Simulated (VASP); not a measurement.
# Geometry relaxation, with input and output: Ti3AlC

System: Ti3AlC (Pm-3m, 5 atoms in the cell).
Method: Kohn-Sham DFT of a periodic cell, LDA, VASP PAW LDA potentials, recommended (VASP 6.6.1).

The structure derives from a Materials Project entry. The run did not end well.

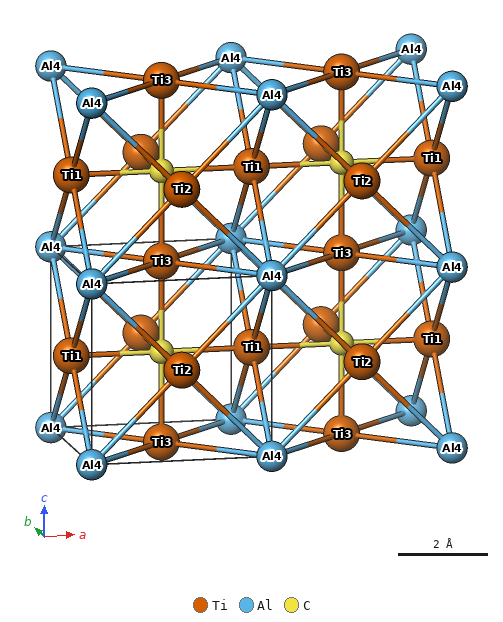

Fig. 1: The input geometry (ball-and-stick view of the cell of the calculation, repeated 2 × 1 × 2, seen slightly off an axis; atoms are numbered from 1 in the order of the input).

### Outcome

- outcome: ended with an error
- space group (tolerance 0.01 Å): Pm-3m (221)
- hardware: 1 thread of Intel Xeon (Sapphire Rapids), 192 GiB of memory available, shared host
- wall time: 2.6 s

Some settings of this run were drawn to be unusual or wrong (NELM set to 79; NSW set to 30; ENCUT set to 100). The run ended with an error.

### INCAR
```
SYSTEM = Ti3AlC
PREC = Accurate ; ENCUT = 100
EDIFF = 1E-6 ; ISMEAR = -1
SIGMA = 0.05 ; LREAL = .FALSE.
LASPH = .TRUE. ; NELM = 79
ALGO = Normal ; ISIF = 3
LWAVE = .FALSE. ; LCHARG = .FALSE.
GGA = CA ; IBRION = 2
NSW = 30 ; EDIFFG = -0.005
```

### KPOINTS
```
regular mesh
0
G
  5 5 5
  0 0 0
```

### POSCAR
```
Ti3AlC
1.0
    4.1699373300      0.0000000000      0.0000000000
    0.0000000000      4.1699373300      0.0000000000
    0.0000000000      0.0000000000      4.1699373300
Ti Al C
3 1 1
Direct
    0.0000000000      0.5000000000      0.5000000000
    0.5000000000      0.0000000000      0.5000000000
    0.5000000000      0.5000000000      0.0000000000
    0.0000000000      0.0000000000      0.0000000000
    0.5000000000      0.5000000000      0.5000000000
```

Launched with:
```bash
cat potpaw_LDA.64/Ti_sv/POTCAR potpaw_LDA.64/Al/POTCAR potpaw_LDA.64/C/POTCAR > POTCAR
mpirun -np 1 vasp_std > vasp.out
```

### OSZICAR
```
N       E                     dE             d eps       ncg     rms          rms(c)
DAV:   1     0.105708311264E+03    0.10571E+03   -0.10487E+04   660   0.609E+02
DAV:   2    -0.419497312449E+02   -0.14766E+03   -0.14582E+03   601   0.206E+02
DAV:   3    -0.486882579138E+02   -0.67385E+01   -0.67123E+01   591   0.381E+01
DAV:   4    -0.488376270085E+02   -0.14937E+00   -0.14922E+00   597   0.486E+00
DAV:   5    -0.488391511394E+02   -0.15241E-02   -0.15237E-02   628   0.433E-01    0.685E+01
DAV:   6    -0.311771630676E+01    0.45721E+02   -0.66675E+01   556   0.587E+01    0.454E+01
DAV:   7     0.445285005515E+01    0.75706E+01   -0.46071E+01   621   0.396E+01    0.150E+01
DAV:   8     0.476506089259E+01    0.31221E+00   -0.10670E+01   528   0.119E+01    0.326E+00
DAV:   9     0.510024367856E+01    0.33518E+00   -0.18376E+00   578   0.619E+00    0.565E-01
DAV:  10     0.509215430375E+01   -0.80894E-02   -0.11160E-01   639   0.106E+00    0.403E-01
DAV:  11     0.509568388374E+01    0.35296E-02   -0.13882E-02   560   0.484E-01    0.127E-01
DAV:  12     0.509580366552E+01    0.11978E-03   -0.91737E-04   627   0.146E-01    0.193E-02
DAV:  13     0.509580675888E+01    0.30934E-05   -0.43625E-05   533   0.231E-02    0.461E-03
DAV:  14     0.509580673848E+01   -0.20392E-07   -0.17192E-06   507   0.544E-03
   1 F= 0.50958067E+01 E0= 0.51009761E+01  d E =0.509581E+01
```

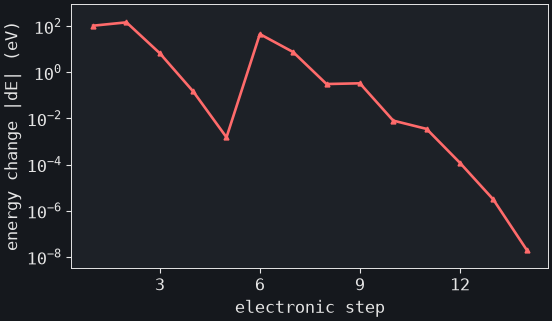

Fig. 2: Convergence of the self-consistent field: energy change |dE| against the electronic step. It takes 14 electronic steps. The density is held fixed in the first few steps, and dE rises again when its update begins.

### Parts of OUTCAR
```
SYSTEM = Ti3AlC
   PREC = Accurate
   ENCUT = 100
   EDIFF = 1E-6
   ISMEAR = -1
   LREAL = .FALSE.
   LASPH = .TRUE.
   NELM = 79
   ISIF = 3
   GGA = CA
   IBRION = 2
   NSW = 30
   EDIFFG = -0.005

 ion  position               nearest neighbor table
   1  0.000  0.500  0.500-   5 2.08   5 2.08   4 2.95   4 2.95   4 2.95   4 2.95
   2  0.500  0.000  0.500-   5 2.08   5 2.08   4 2.95   4 2.95   4 2.95   4 2.95
   3  0.500  0.500  0.000-   5 2.08   5 2.08   4 2.95   4 2.95   4 2.95   4 2.95
   4  0.000  0.000  0.000-   1 2.95   2 2.95   3 2.95   1 2.95   2 2.95   1 2.95   3 2.95   1 2.95
                             2 2.95   3 2.95   2 2.95   3 2.95
   5  0.500  0.500  0.500-   1 2.08   2 2.08   3 2.08   3 2.08   2 2.08   1 2.08

  LATTYP: Found a simple cubic cell.
 ALAT       =     4.1699373300

  Lattice vectors:

 A1 = (   4.1699373300,   0.0000000000,   0.0000000000)
 A2 = (   0.0000000000,   4.1699373300,   0.0000000000)
 A3 = (   0.0000000000,   0.0000000000,   4.1699373300)

Analysis of symmetry for initial positions (statically):
=====================================================================
 Subroutine PRICEL returns:
 Original cell was already a primitive cell.

 Routine SETGRP: Setting up the symmetry group for a
 simple cubic supercell.

 Subroutine GETGRP returns: Found 48 space group operations
 (whereof 48 operations were pure point group operations)
 out of a pool of 48 trial point group operations.

The static configuration has the point symmetry O_h .

Analysis of symmetry for dynamics (positions and initial velocities):
=====================================================================
 Subroutine PRICEL returns:
 Original cell was already a primitive cell.

 Routine SETGRP: Setting up the symmetry group for a
 simple cubic supercell.

 Subroutine GETGRP returns: Found 48 space group operations
 (whereof 48 operations were pure point group operations)
 out of a pool of 48 trial point group operations.

The dynamic configuration has the point symmetry O_h .

 Subroutine INISYM returns: Found 48 space group operations
 (whereof 48 operations are pure point group operations),
 and found     1 'primitive' translations

----------------------------------------------------------------------------------------

                                     Primitive cell

  volume of cell :      72.5084

  direct lattice vectors                    reciprocal lattice vectors
     4.169937330  0.000000000  0.000000000     0.239811758  0.000000000  0.000000000
     0.000000000  4.169937330  0.000000000     0.000000000  0.239811758  0.000000000
     0.000000000  0.000000000  4.169937330     0.000000000  0.000000000  0.239811758

  length of vectors
     4.169937330  4.169937330  4.169937330     0.239811758  0.239811758  0.239811758

  position of ions in fractional coordinates (direct lattice)
     0.000000000  0.500000000  0.500000000
     0.500000000  0.000000000  0.500000000
     0.500000000  0.500000000  0.000000000
     0.000000000  0.000000000  0.000000000
     0.500000000  0.500000000  0.500000000

  ion indices of the primitive-cell ions
   primitive index   ion index
                 1           1
                 2           2
                 3           3
                 4           4
                 5           5

----------------------------------------------------------------------------------------

 KPOINTS: regular mesh

Automatic generation of k-mesh.
 Grid dimensions read from file:
 generate k-points for:    5    5    5

 Generating k-lattice:

  Cartesian coordinates                     Fractional coordinates (reciprocal lattice)
     0.047962352  0.000000000  0.000000000     0.200000000  0.000000000  0.000000000
     0.000000000  0.047962352  0.000000000     0.000000000  0.200000000  0.000000000
     0.000000000  0.000000000  0.047962352     0.000000000  0.000000000  0.200000000

  Length of vectors
     0.047962352  0.047962352  0.047962352

  Shift w.r.t. Gamma in fractional coordinates (k-lattice)
     0.000000000  0.000000000  0.000000000

 Subroutine IBZKPT returns following result:
 ===========================================

 Found     10 irreducible k-points:

 Following reciprocal coordinates:
            Coordinates               Weight
  0.000000  0.000000  0.000000      1.000000
  0.200000  0.000000  0.000000      6.000000
  0.400000  0.000000  0.000000      6.000000
  0.200000  0.200000  0.000000     12.000000
  0.400000  0.200000  0.000000     24.000000
  0.400000  0.400000  0.000000     12.000000
  0.200000  0.200000  0.200000      8.000000
  0.400000  0.200000  0.200000     24.000000
  0.400000  0.400000  0.200000     24.000000
  0.400000  0.400000  0.400000      8.000000
   k-points           NKPTS =     10   k-points in BZ     NKDIM =     10   number of bands    NBANDS=     25
   number of dos      NEDOS =    301   number of ions     NIONS =      5
   total plane-waves  NPLWV =   2744
   dimension x,y,z NGX =    14 NGY =   14 NGZ =   14
   dimension x,y,z NGXF=    28 NGYF=   28 NGZF=   28
   ions per type =               3   1   1
   NGX,Y,Z   is equivalent  to a cutoff of   5.58,  5.58,  5.58 a.u.
   NGXF,Y,Z  is equivalent  to a cutoff of  11.16, 11.16, 11.16 a.u.
 SYSTEM =  Ti3AlC
   PREC   = accura    normal or accurate (medium, high low for compatibility)
   ISTART =      0    job   : 0-new  1-cont  2-samecut
   ICHARG =      2    charge: 1-file 2-atom 10-const
   ISPIN  =      1    spin polarized calculation?
   LNONCOLLINEAR =      F non collinear calculations
   LSORBIT =      F    spin-orbit coupling
   LASPH  =      T    aspherical Exc in radial PAW
   ENCUT  =  100.0 eV   7.35 Ry    2.71 a.u.   3.40  3.40  3.40*2*pi/ulx,y,z
   NELM   =     79;   NELMIN=  2; NELMDL= -5     # of ELM steps
   EDIFF  = 0.1E-05   stopping-criterion for ELM
   LREAL  =      F    real-space projection
   EDIFFG = -.5E-02   stopping-criterion for IOM
   NSW    =     30    number of steps for IOM
   IBRION =      2    ionic relax: 0-MD 1-quasi-New 2-CG
   NFREE  =      1    steps in history (QN), initial steepest desc. (CG)
   ISIF   =      3    stress and relaxation
   ISYM   =      2    0-nonsym 1-usesym 2-fastsym
   POTIM  = 0.5000    time-step for ionic-motion
   TEBEG  =    0.0;   TEEND  =   0.0 temperature during run
   PSTRESS=    0.0 pullay stress
   NELECT =      43.0000    total number of electrons
   NUPDOWN=      -1.0000    fix difference up-down
   EMIN   =  10.00;   EMAX   =-10.00  energy-range for DOS
   EFERMI =   0.00;   METHOD = LEGACY
   ISMEAR =    -1;   SIGMA  =   0.05  broadening in eV -4-tet -1-fermi 0-gaus
   EFERMI_NEDOS =   21; number of points for ismear=-14 and -15
   IALGO  =     38    algorithm
   IMIX   =      4    mixing-type and parameters
     AMIX     =   0.40;   BMIX     =  1.00
     AMIX_MAG =   1.60;   BMIX_MAG =  1.00
  volume/ion in A,a.u.               =      14.50        97.86
  Fermi-wavevector in a.u.,A,eV,Ry     =   1.375418  2.599164 25.739167  1.891775
  Thomas-Fermi vector in A             =   2.500756
   LORBIT       =      0    0 simple, 1 ext, 2 COOP (PROOUT), +10 PAW based schemes
   GGA     = CA    functional components
   LHFCALC =     F    Hartree Fock is set to
   AEXX    =    0.0000 exact exchange contribution
   IVDW    =     0    specifies the selected vdW correction
   LEPSILON=     F    determine dielectric tensor
   LRPA    =     F    only Hartree local field effects (RPA)
 conjugate gradient relaxation of ions
 non-spin polarized calculation
  energy-cutoff  :      100.00
  volume of cell :       72.51
 maximum number of plane-waves:       171
 NGX is ok and might be reduce to    14
   NGX =  7   NGY =  7   NGZ =  7

 number of electron      42.9999458 magnetization

 Free energy of the ion-electron system (eV)
  ---------------------------------------------------
  ext. energy  EPLUGINS =         0.00000000
  ---------------------------------------------------
  free energy    TOTEN  =         5.09580674 eV

  energy without entropy =        5.10614546  energy(sigma->0) =        5.10097610

 E-fermi :   9.1080     XC(G=0): -12.0050     alpha+bet :-16.1920

 val. band max:        8.9708506843   @ k =   0.4000   0.4000   0.2000
 cond. band min:       9.1669899867   @ k =   0.4000   0.4000   0.0000
 fundamental gap:      0.1961393023
 Fermi energy:         9.1080345595

 k-point     1 :       0.0000    0.0000    0.0000
  band No.  band energies     occupation
      1     -56.5495      2.00000
      2     -56.2629      2.00000
      3     -56.2629      2.00000
      4     -31.2927      2.00000
      5     -31.2927      2.00000
      6     -31.2927      2.00000
      7     -30.0745      2.00000
      8     -30.0745      2.00000
      9     -30.0745      2.00000
     10     -27.6785      2.00000
     11     -27.6785      2.00000
     12     -27.6785      2.00000
     13      -4.1475      2.00000
     14       3.3779      2.00000
     15       6.4837      2.00000
     16       6.4837      2.00000
     17       6.4837      2.00000
     18       6.5234      2.00000
     19       6.5234      2.00000
     20       6.5234      2.00000
     21       6.6597      2.00000
     22       6.6597      2.00000
     23       9.5969      0.00011
     24       9.5969      0.00011
     25      11.6944      0.00000

 k-point     2 :       0.2000    0.0000    0.0000
  band No.  band energies     occupation
      1     -56.5808      2.00000
      2     -56.2097      2.00000
      3     -56.1885      2.00000
      4     -32.0161      2.00000
      5     -32.0161      2.00000
      6     -30.2205      2.00000
      7     -30.0584      2.00000
      8     -29.9583      2.00000
      9     -29.9583      2.00000
     10     -27.6971      2.00000
     11     -27.5873      2.00000
     12     -27.5873      2.00000
     13      -4.0192      2.00000
     14       3.5085      2.00000
     15       5.9965      2.00000
     16       6.0507      2.00000
     17       6.0507      2.00000
     18       6.4785      2.00000
     19       6.8687      2.00000
     20       7.0824      2.00000
     21       7.0824      2.00000
     22       7.2328      2.00000
     23       9.7794      0.00000
     24      10.2870      0.00000
     25      10.5972      0.00000

 k-point     3 :       0.4000    0.0000    0.0000
  band No.  band energies     occupation
      1     -56.3701      2.00000
      2     -56.2217      2.00000
      3     -56.1422      2.00000
      4     -30.2062      2.00000
      5     -30.2062      2.00000
      6     -29.8134      2.00000
      7     -29.8090      2.00000
      8     -29.8090      2.00000
      9     -28.9825      2.00000
     10     -28.7341      2.00000
     11     -28.7341      2.00000
     12     -28.1560      2.00000
     13      -3.7059      2.00000
     14       3.9125      2.00000
     15       5.8744      2.00000
     16       5.8744      2.00000
     17       6.2773      2.00000
     18       6.8576      2.00000
     19       7.0395      2.00000
     20       7.8247      2.00000
     21       7.8247      2.00000
     22       8.2243      2.00000
     23       9.9878      0.00000
     24      10.7589      0.00000
     25      11.9973      0.00000

 k-point     4 :       0.2000    0.2000    0.0000
  band No.  band energies     occupation
      1     -56.2290      2.00000
      2     -56.2024      2.00000
      3     -56.0970      2.00000
      4     -30.3574      2.00000
      5     -30.1089      2.00000
      6     -29.9044      2.00000
      7     -29.8421      2.00000
      8     -29.0563      2.00000
      9     -28.6663      2.00000
     10     -27.8665      2.00000
     11     -27.5448      2.00000
     12     -27.3139      2.00000
     13      -3.7318      2.00000
     14       3.8216      2.00000
     15       5.9065      2.00000
     16       5.9756      2.00000
     17       6.4142      2.00000
     18       7.1793      2.00000
     19       7.3695      2.00000
     20       7.5863      2.00000
     21       7.6626      2.00000
     22       7.8430      2.00000
     23      10.8464      0.00000
     24      10.9033      0.00000
     25      11.3367      0.00000

 k-point     5 :       0.4000    0.2000    0.0000
  band No.  band energies     occupation
      1     -56.3410      2.00000
      2     -56.2543      2.00000
      3     -56.0359      2.00000
      4     -31.1899      2.00000
      5     -30.2943      2.00000
      6     -29.9948      2.00000
      7     -29.8486      2.00000
      8     -29.3857      2.00000
      9     -28.3614      2.00000
     10     -27.7121      2.00000
     11     -27.5734      2.00000
     12     -27.1601      2.00000
     13      -3.4753      2.00000
     14       3.9921      2.00000
     15       5.4179      2.00000
     16       5.7708      2.00000
     17       6.4088      2.00000
     18       7.0215      2.00000
     19       7.2177      2.00000
     20       7.7561      2.00000
     21       8.1130      2.00000
     22       8.6780      1.99963
     23      10.3159      0.00000
     24      10.7882      0.00000
     25      11.2212      0.00000

 [... the levels of 4 k-points are left out ...]

 k-point    10 :       0.4000    0.4000    0.4000
  band No.  band energies     occupation
      1     -56.1428      2.00000
      2     -56.1252      2.00000
      3     -56.1252      2.00000
      4     -30.0485      2.00000
      5     -30.0485      2.00000
      6     -29.9548      2.00000
      7     -28.9987      2.00000
      8     -28.9987      2.00000
      9     -27.0606      2.00000
     10     -27.0606      2.00000
     11     -26.8442      2.00000
     12     -25.5867      2.00000
     13      -2.9834      2.00000
     14       4.4248      2.00000
     15       5.3103      2.00000
     16       5.4927      2.00000
     17       5.4927      2.00000
     18       7.6919      2.00000
     19       7.6919      2.00000
     20       7.8529      2.00000
     21       9.4232      0.00366
     22       9.5952      0.00012
     23       9.5952      0.00012
     24      11.2085      0.00000
     25      11.5153      0.00000

------------------------ aborting loop because EDIFF is reached ----------------------------------------

  FORCE on cell =-STRESS in cart. coord.  units (eV):
  Direction    XX          YY          ZZ          XY          YZ          ZX
  --------------------------------------------------------------------------------------
  -------------------------------------------------------------------------------------
  Total     -432.5985491   -432.5985491   -432.5985491      0.0000000     -0.0000000      0.0000000
  in kB    -9558.8810406  -9558.8810406  -9558.8810406      0.0000000     -0.0000000      0.0000000
  external PRESSURE =   -9558.8810406 kB  Pullay stress =       0.0000000 kB

 VOLUME and BASIS-vectors are now :
 -----------------------------------------------------------------------------
  energy-cutoff  :      100.00
  volume of cell :       72.51
      direct lattice vectors                 reciprocal lattice vectors
     4.169937330  0.000000000  0.000000000     0.239811758  0.000000000  0.000000000
     0.000000000  4.169937330  0.000000000     0.000000000  0.239811758  0.000000000
     0.000000000  0.000000000  4.169937330     0.000000000  0.000000000  0.239811758

 POSITION                                       TOTAL-FORCE (eV/Angst)
 -----------------------------------------------------------------------------------
      0.00000      2.08497      2.08497         0.000000      0.000000      0.000000
      2.08497      0.00000      2.08497         0.000000      0.000000      0.000000
      2.08497      2.08497      0.00000         0.000000      0.000000      0.000000
      0.00000      0.00000      0.00000         0.000000      0.000000      0.000000
      2.08497      2.08497      2.08497         0.000000      0.000000      0.000000
 -----------------------------------------------------------------------------------
    total drift:                                0.000000      0.000000     -0.000000

  FREE ENERGIE OF THE ION-ELECTRON SYSTEM (eV)
  ---------------------------------------------------
  free  energy   TOTEN  =         5.0958067385 eV

  energy  without entropy=        5.1061454560  energy(sigma->0) =        5.10097610
```
